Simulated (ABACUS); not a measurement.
Geometry relaxation of LiBr (part 1 of 3)

The run: geometry relaxation of LiBr (Fm-3m, 2 atoms in the cell). Method and program: Kohn-Sham DFT of a periodic cell, PBE, SG15 ONCV 1.2 PBE, no spin polarisation (ABACUS 3.10.1).

The structure derives from an entry of the Crystallography Open Database.

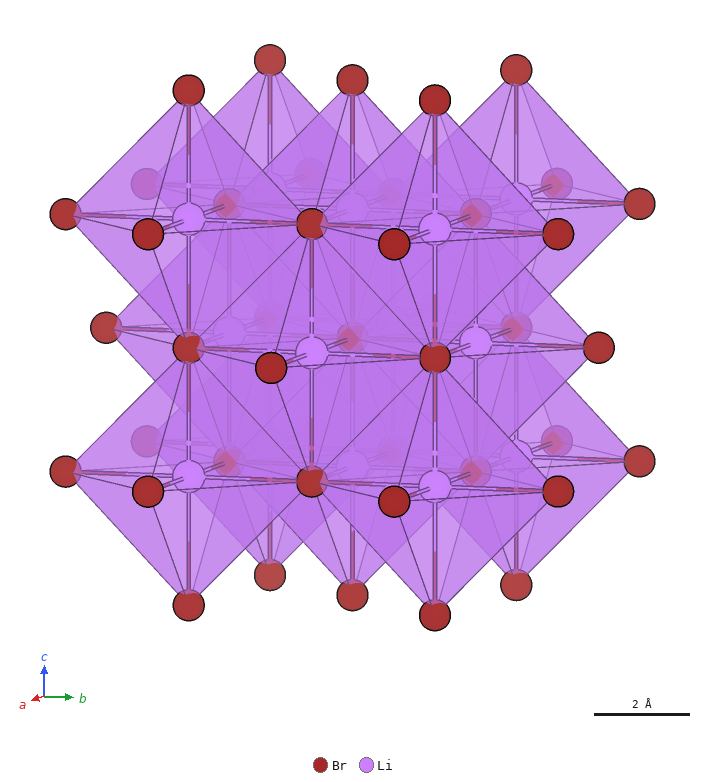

Figure 1. The structure as given in the input (polyhedral view of the cell 4 times as large as that of the calculation, set on its symmetry axes, seen slightly off an axis; polyhedra are completed across the faces of the cell).

### The input
```
INPUT_PARAMETERS
suffix              LiBr
calculation         cell-relax
basis_type          lcao
pseudo_dir          ./
orbital_dir         ./
symmetry            1
dft_functional      pbe
ecutwfc             100
pseudo_rcut         10
nspin               1
nbands              6
ks_solver           genelpa
smearing_method     fd
smearing_sigma      0.00367493
scf_thr             1e-07
scf_nmax            100
mixing_type         broyden
mixing_beta         0.7
cal_force           1
cal_stress          1
out_mul             1
relax_nmax          60
force_thr_ev        0.02
relax_method        cg
out_stru            1
stress_thr          0.5
```

### File STRU
```
ATOMIC_SPECIES
Br 79.9040 Br_ONCV_PBE-1.2.upf
Li 6.9400 Li_ONCV_PBE-1.2.upf

NUMERICAL_ORBITAL
Br_confined-atom_7au_1s1p.orb
Li_confined-atom_8au_2s.orb

LATTICE_CONSTANT
7.3510469748

LATTICE_VECTORS
0.0000000000 0.7071067812 0.7071067812
0.7071067812 0.0000000000 0.7071067812
0.7071067812 0.7071067812 0.0000000000

ATOMIC_POSITIONS
Cartesian

Br
0.0
1
0.7071067812 0.7071067812 0.7071067812 1 1 1

Li
0.0
1
0.0000000000 0.0000000000 0.0000000000 1 1 1
```

### File KPT
```
K_POINTS
0
Gamma
7 7 7 0 0 0
```

Run on 4 threads of Intel Xeon (Sapphire Rapids), 16 GiB of memory available, shared host.

Launched with:
```bash
OMP_NUM_THREADS=1 mpirun -np 4 abacus > log
```

### The program's output
```
ABACUS v3.10.1

               Atomic-orbital Based Ab-initio Computation at UStc

 ------------------------------------------------------------------------------------

 READING GENERAL INFORMATION
                           global_out_dir = OUT.LiBr/
                           global_in_card = INPUT
                               pseudo_dir = ./
                              orbital_dir = ./
                                    DSIZE = 4
                                    GSIZE = 1

 READING UNITCELL INFORMATION
                                    ntype = 2
                  lattice constant (Bohr) = 7.35105
              lattice constant (Angstrom) = 3.89

 READING ATOM TYPE 1
                               atom label = Br
                      L=0, number of zeta = 1
                      L=1, number of zeta = 1
             number of atom for this type = 1

 READING ATOM TYPE 2
                               atom label = Li
                      L=0, number of zeta = 2
             number of atom for this type = 1

                        TOTAL ATOM NUMBER = 2
CARTESIAN COORDINATES ( UNIT =       7.351046974800 Bohr ).
    atom                   x                   y                   z     mag                  vx                  vy                  vz
tauc_Br1            0.7071067812        0.7071067812        0.7071067812  0.0000        0.0000000000        0.0000000000        0.0000000000
tauc_Li1            0.0000000000        0.0000000000        0.0000000000  0.0000        0.0000000000        0.0000000000        0.0000000000

                          Volume (Bohr^3) = 280.888
                             Volume (A^3) = 41.6232

 Lattice vectors: (Cartesian coordinate: in unit of a_0)
                   +0           +0.707107           +0.707107
            +0.707107                  +0           +0.707107
            +0.707107           +0.707107                  +0
 Reciprocal vectors: (Cartesian coordinate: in unit of 2 pi/a_0)
            -0.707107           +0.707107           +0.707107
            +0.707107           -0.707107           +0.707107
            +0.707107           +0.707107           -0.707107
 The esolver type has been set to : ksdft_lcao

                PAO radial cut off (Bohr) = 10

 Read in pseudopotential file is Br_ONCV_PBE-1.2.upf
                     pseudopotential type = NC
          exchange-correlation functional = PBE
                 nonlocal core correction = 0
                        valence electrons = 7
                                     lmax = 2
                           number of zeta = 0
                     number of projectors = 6
                           L of projector = 0
                           L of projector = 0
                           L of projector = 1
                           L of projector = 1
                           L of projector = 2
                           L of projector = 2
                PAO radial cut off (Bohr) = 10

 Read in pseudopotential file is Li_ONCV_PBE-1.2.upf
                     pseudopotential type = NC
          exchange-correlation functional = PBE
                 nonlocal core correction = 0
                        valence electrons = 3
                                     lmax = 1
                           number of zeta = 0
                     number of projectors = 4
                           L of projector = 0
                           L of projector = 0
                           L of projector = 1
                           L of projector = 1
     initial pseudo atomic orbital number = 0

 SETUP THE ELECTRONS NUMBER
            electron number of element Br = 7
      total electron number of element Br = 7
            electron number of element Li = 3
      total electron number of element Li = 3
            AUTOSET number of electrons:  = 10
                           occupied bands = 5
                                   NLOCAL = 6
                                   NBANDS = 6
                                   NBANDS = 6
                                   NLOCAL = 6

%%%%%%%%%%%%%%%%%%%%%%%%%%%%%%%%%%%%%%%%%%%%%%%%%%%%%%%%%%%%%%%%%%%%%%%%%%%%%%%%%%%%%%%%%%%%%%%%%%%%%%%%%%
 Warning: the number of valence electrons in pseudopotential > 1 for Li: [He] 2s1
 Pseudopotentials with additional electrons can yield (more) accurate outcomes, but may be less efficient.
 If you're confident that your chosen pseudopotential is appropriate, you can safely ignore this warning.
%%%%%%%%%%%%%%%%%%%%%%%%%%%%%%%%%%%%%%%%%%%%%%%%%%%%%%%%%%%%%%%%%%%%%%%%%%%%%%%%%%%%%%%%%%%%%%%%%%%%%%%%%%

 SETUP THE PLANE WAVE BASIS
 energy cutoff for charge/potential (unit:Ry) = 400
            fft grid for charge/potential = [ 48, 48, 48 ]
                        fft grid division = [ 4, 4, 4 ]
        big fft grid for charge/potential = [ 12, 12, 12 ]
                                     nbxx = 432
                                     nrxx = 27648

 SETUP PLANE WAVES FOR CHARGE/POTENTIAL
                    number of plane waves = 38013
                         number of sticks = 1495

 PARALLEL PW FOR CHARGE/POTENTIAL
     PROC   COLUMNS(POT)             PW
        1            373           9503
        2            374           9504
        3            374           9504
        4            374           9502
 --------------- sum -------------------
        4           1495          38013
                            number of |g| = 366
                                  max |g| = 546
                                  min |g| = 1.5

----------- Double Check Mixing Parameters Begin ------------
mixing_type: broyden
mixing_beta: 0.7
mixing_gg0: 1
mixing_gg0_min: 0.1
mixing_ndim: 8
----------- Double Check Mixing Parameters End ------------

 LATTICE VECTORS: (CARTESIAN COORDINATE: IN UNIT OF A0)
                   +0           +0.707107           +0.707107
            +0.707107                  +0           +0.707107
            +0.707107           +0.707107                  +0
                       right hand lattice = 1
                                   NORM_A = 1
                                   NORM_B = 1
                                   NORM_C = 1
                           ALPHA (DEGREE) = 60
                           BETA  (DEGREE) = 60
                           GAMMA (DEGREE) = 60

 The lattice vectors have been changed (STRU_SIMPLE.cif)

(for optimal symmetric configuration:)
                             BRAVAIS TYPE = 3
                     BRAVAIS LATTICE NAME = 03. Cubic F (face-centered)
                                    ibrav = 3
                                    IBRAV = 3
                                  BRAVAIS = FACE CENTERED CUBIC
                       LATTICE CONSTANT A = 1.41421
Original cell was already a primitive cell.
                        ROTATION MATRICES = 48
              PURE POINT GROUP OPERATIONS = 48
                   SPACE GROUP OPERATIONS = 48
                              POINT GROUP = O_h
               POINT GROUP IN SPACE GROUP = O_h

 SETUP K-POINTS
                                    nspin = 1
                   Input type of k points = Monkhorst-Pack(Gamma)
                                   nkstot = 343
                       right hand lattice = 1
(for reciprocal lattice: )
                             BRAVAIS TYPE = 2
                     BRAVAIS LATTICE NAME = 02. Cubic I (body-centered)
                                    ibrav = 2
                       right hand lattice = 1
(for k-lattice: )
                             BRAVAIS TYPE = 2
                     BRAVAIS LATTICE NAME = 02. Cubic I (body-centered)
                                    ibrav = 2
                       right hand lattice = 1
                        ROTATION MATRICES = 48
                               nkstot_ibz = 20
K-POINTS REDUCTION ACCORDING TO SYMMETRY
     IBZ    DIRECT_X    DIRECT_Y    DIRECT_Z  WEIGHT  ibz2bz
       1  0.00000000  0.00000000  0.00000000  0.0029       0
       2  0.14285714  0.14285714  0.14285714  0.0233       1
       3  0.28571429  0.28571429  0.28571429  0.0233       2
       4  0.42857143  0.42857143  0.42857143  0.0233       3
       5  0.14285714  0.14285714  0.00000000  0.0175       8
       6  0.28571429  0.14285714  0.28571429  0.0700       9
       7  0.42857143  0.28571429  0.42857143  0.0700      10
       8 -0.42857143  0.42857143  0.42857143  0.0700      11
       9  0.42857143  0.28571429  0.28571429  0.0700      12
      10  0.28571429  0.14285714  0.14285714  0.0350      13
      11  0.28571429  0.28571429  0.00000000  0.0175      16
      12  0.42857143  0.42857143  0.14285714  0.0700      17
      13 -0.28571429  0.42857143  0.42857143  0.0700      18
      14 -0.42857143  0.28571429  0.28571429  0.0350      19
      15  0.42857143  0.42857143  0.00000000  0.0175      24
      16 -0.14285714  0.42857143  0.42857143  0.0350      25
      17  0.42857143  0.28571429  0.14285714  0.0700      66
      18 -0.42857143  0.42857143  0.28571429  0.1399      67
      19 -0.42857143  0.42857143  0.14285714  0.0700      74
      20 -0.28571429  0.42857143  0.28571429  0.0700      75

                               nkstot now = 20
[... K-POINTS DIRECT COORDINATES: 20 rows ...]

           k-point number in this process = 20
       minimum distributed K point number = 20
[... stars of the k points ...]

[... K-POINTS CARTESIAN COORDINATES: 20 rows ...]

[... K-POINTS DIRECT COORDINATES: 20 rows ...]

 SETUP PLANE WAVES FOR WAVE FUNCTIONS
     energy cutoff for wavefunc (unit:Ry) = 100
              fft grid for wave functions = [ 48, 48, 48 ]
                    number of plane waves = 5985
                         number of sticks = 433

 PARALLEL PW FOR WAVE FUNCTIONS
     PROC   COLUMNS(POT)             PW
        1            109           1498
        2            108           1495
        3            108           1497
        4            108           1495
 --------------- sum -------------------
        4            433           5985

 SET NONLOCAL PSEUDOPOTENTIAL PROJECTORS
 SET NONLOCAL PSEUDOPOTENTIAL PROJECTORS
 max number of nonlocal projetors among all species is 6

 -------------------------------------------
 STEP OF RELAXATION : 1
 -------------------------------------------

 SETUP SEARCHING RADIUS FOR PROGRAM TO SEARCH ADJACENT ATOMS
                  longest orb rcut (Bohr) = 8
   longest nonlocal projector rcut (Bohr) = 2.54
                     search radius (Bohr) = 21.1
              searching radius is (Bohr)) = 21.1
         searching radius unit is (Bohr)) = 7.35
                         PeriodicBoundary = 1
                        Radius(unit:lat0) = 2.87
                                   glayer = [ 5, 5, 5 ]
                             glayer_minus = [ 4, 4, 4 ]

Find the coordinate range of the input atom(unit:lat0).
                                  min_tau = [ -5.66, -5.66, -5.66 ]
                                  max_tau = [ 6.36, 6.36, 6.36 ]
                                BoxNumber = [ 9, 9, 9 ]

 SETUP EXTENDED REAL SPACE GRID FOR GRID INTEGRATION
                          real space grid = [ 48, 48, 48 ]
                 big cell numbers in grid = [ 12, 12, 12 ]
             meshcell numbers in big cell = [ 4, 4, 4 ]
                        extended fft grid = [ 16, 16, 16 ]
                dimension of extened grid = [ 45, 45, 45 ]
                            UnitCellTotal = 125
              Atom number in sub-FFT-grid = 2
    Local orbitals number in sub-FFT-grid = 6
                                ParaV.nnr = 531
                                 init_chg = atomic

 LCAO ALGORITHM --------------- ION=   1  ELEC=   1--------------------------------

 Density error is 0.101422721576
----------------------------------------------------------
     Energy           Rydberg                 eV
----------------------------------------------------------
 E_KohnSham     -41.3727687482       -562.9053970112
 E_Harris       -41.0545187902       -558.5753841942
 E_Fermi        0.2374111485         3.2301443886
----------------------------------------------------------

 LCAO ALGORITHM --------------- ION=   1  ELEC=   2--------------------------------

 Density error is 0.0317169939092
----------------------------------------------------------
     Energy           Rydberg                 eV
----------------------------------------------------------
 E_KohnSham     -41.3720283671       -562.8953236097
 E_Harris       -41.2772513687       -561.6058163928
 E_Fermi        0.3671688767         4.9955888519
----------------------------------------------------------

 LCAO ALGORITHM --------------- ION=   1  ELEC=   3--------------------------------

 Density error is 0.00357884282789
----------------------------------------------------------
     Energy           Rydberg                 eV
----------------------------------------------------------
 E_KohnSham     -41.3726377901       -562.9036152360
 E_Harris       -41.3780958239       -562.9778755953
 E_Fermi        0.3710869770         5.0488973404
----------------------------------------------------------

 LCAO ALGORITHM --------------- ION=   1  ELEC=   4--------------------------------

 Density error is 0.000226692822466
----------------------------------------------------------
     Energy           Rydberg                 eV
----------------------------------------------------------
 E_KohnSham     -41.3726395123       -562.9036386678
 E_Harris       -41.3733828975       -562.9137529413
 E_Fermi        0.3704982715         5.0408875915
----------------------------------------------------------

 LCAO ALGORITHM --------------- ION=   1  ELEC=   5--------------------------------

 Density error is 3.70331543845e-05
----------------------------------------------------------
     Energy           Rydberg                 eV
----------------------------------------------------------
 E_KohnSham     -41.3726395219       -562.9036387985
 E_Harris       -41.3727703512       -562.9054188219
 E_Fermi        0.3704187998         5.0398063233
----------------------------------------------------------

 LCAO ALGORITHM --------------- ION=   1  ELEC=   6--------------------------------

 Density error is 3.35461016255e-06
----------------------------------------------------------
     Energy           Rydberg                 eV
----------------------------------------------------------
 E_KohnSham     -41.3726395222       -562.9036388013
 E_Harris       -41.3726467232       -562.9037367767
 E_Fermi        0.3704053598         5.0396234630
----------------------------------------------------------

 LCAO ALGORITHM --------------- ION=   1  ELEC=   7--------------------------------

 Density error is 8.55741924862e-08
----------------------------------------------------------
     Energy           Rydberg                 eV
----------------------------------------------------------
 E_KohnSham     -41.3726395222       -562.9036388013
 E_KS(sigma->0) -41.3726395222       -562.9036388013
 E_Harris       -41.3726396595       -562.9036406705
 E_band         -7.0465303003        -95.8729632140
 E_one_elec     -9.5823872795        -130.3750674441
 E_Hartree      6.9002260814         93.8823921950
 E_xc           -8.7085361658        -118.4857130936
 E_Ewald        -29.9819421583       -407.9252504587
 E_entropy(-TS) 0.0000000000         0.0000000000
 E_descf        0.0000000000         0.0000000000
 E_exx          0.0000000000         0.0000000000
 E_Fermi        0.3704037305         5.0396012954
----------------------------------------------------------

 charge density convergence is achieved
 final etot is -562.9036388 eV
 EFERMI = 5.0396012954 eV

 STATE ENERGY(eV) AND OCCUPATIONS    NSPIN == 1
[... levels at 20 further k points ...]

 correction force for each atom along direction 1 is 1.37116e-15
 correction force for each atom along direction 2 is -1.38007e-15
 correction force for each atom along direction 3 is 1.10157e-15
```
